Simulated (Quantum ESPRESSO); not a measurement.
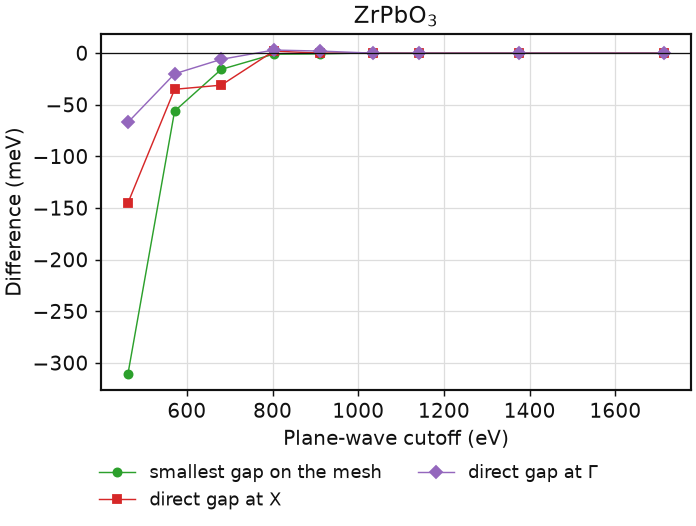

Gaps of cubic perovskite-type ZrPbO3, space group Pm-3m, 5 atoms in the cell (cubic a = 4.209 Å) as the plane-wave cutoff is raised, all else fixed. The plot shows differences from the last run. The cell is at −11 GPa in LDA. Method: LDA, PseudoDojo 0.4.1 SR LDA standard, no spin polarisation, no spin-orbit coupling, 6×6×6 k mesh, Fermi-Dirac smearing of 0.14 eV (Quantum ESPRESSO).

How well are these gaps converged with the plane-wave cutoff?

The smallest gap on the mesh starts −310 meV from the last run and stays within 10 meV of it from 802.7 eV on. The direct gap at X starts −145 meV from the last run and stays within 10 meV of it from 802.7 eV on. The direct gap at Γ starts −67 meV from the last run and stays within 10 meV of it from 680.3 eV on.

| plane-wave cutoff | smallest gap on the mesh (eV) | direct gap at X (eV) | direct gap at Γ (eV) |
| --- | --- | --- | --- |
| 462.6 eV | 1.863 | 2.187 | 3.917 |
| 571.4 eV | 2.118 | 2.297 | 3.964 |
| 680.3 eV | 2.158 | 2.301 | 3.978 |
| 802.7 eV | 2.173 | 2.334 | 3.987 |
| 911.6 eV | 2.173 | 2.332 | 3.986 |
| 1034 eV | 2.174 | 2.332 | 3.984 |
| 1143 eV | 2.174 | 2.332 | 3.984 |
| 1374 eV | 2.174 | 2.332 | 3.984 |
| 1714 eV | 2.174 | 2.332 | 3.984 |

Spin-orbit coupling is left out, which matters for Pb. ZrPbO3 is cubic only at high temperature; at room temperature it is distorted.

Cost: 9 timed runs behind this (LDA single point; inputs of 5 atoms) took 15 s to 1.7 min of wall time each (median 47 s), on one thread of Arm Neoverse V1. Launch command: `OMP_NUM_THREADS=1 pw.x -in pw.in > pw.out`. The hosts were shared, so the times are rough. The version of Quantum ESPRESSO was 7.5.
